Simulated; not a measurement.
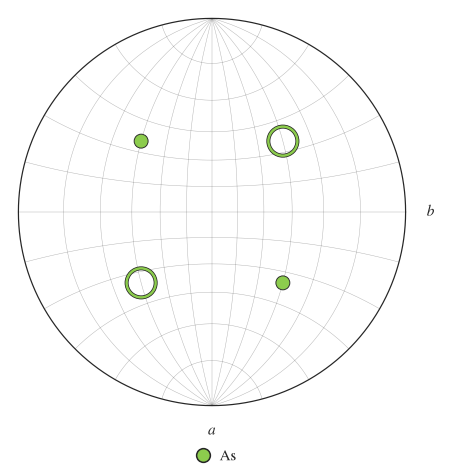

Directions from one aluminium atom at (0, 0, 0) to its bonded neighbours, in stereographic projection down c (filled: above the plane of the page or in it, open: below). Crystal: AlAs, the input geometry of an electronic-structure calculation (not necessarily at equilibrium). Geometry calculated from the standardised cell; symmetry tolerance 0.002 Å.

Neighbours are counted up to 2.93 Å for As.

```
Al As
1.0
     5.67785    0.00000    0.00000
     0.00000    5.67785    0.00000
     0.00000    0.00000    5.67785
Al As
4 4
Direct
  0.00000 0.00000 0.00000
  0.00000 0.50000 0.50000
  0.50000 0.00000 0.50000
  0.50000 0.50000 0.00000
  0.25000 0.25000 0.25000
  0.25000 0.75000 0.75000
  0.75000 0.25000 0.75000
  0.75000 0.75000 0.25000
```

### How many neighbours are there, and at what angles?

4: 4 As at 2.46 Å. Angles between bonds: 109° (6×).

### What is the site's symmetry in the crystal?

Point group -43m (Td), order 24: three −4 axes, four threefold axes, six mirror planes. In F-43m (No. 216) this is Wyckoff position 4a.

Run time: the calculation behind this (2 atoms in its input) needed 4 s (wall time) on one NVIDIA H100 GPU, with 4 threads of AMD EPYC 7R13 (Zen 3). The host was shared, and the program was a development build.
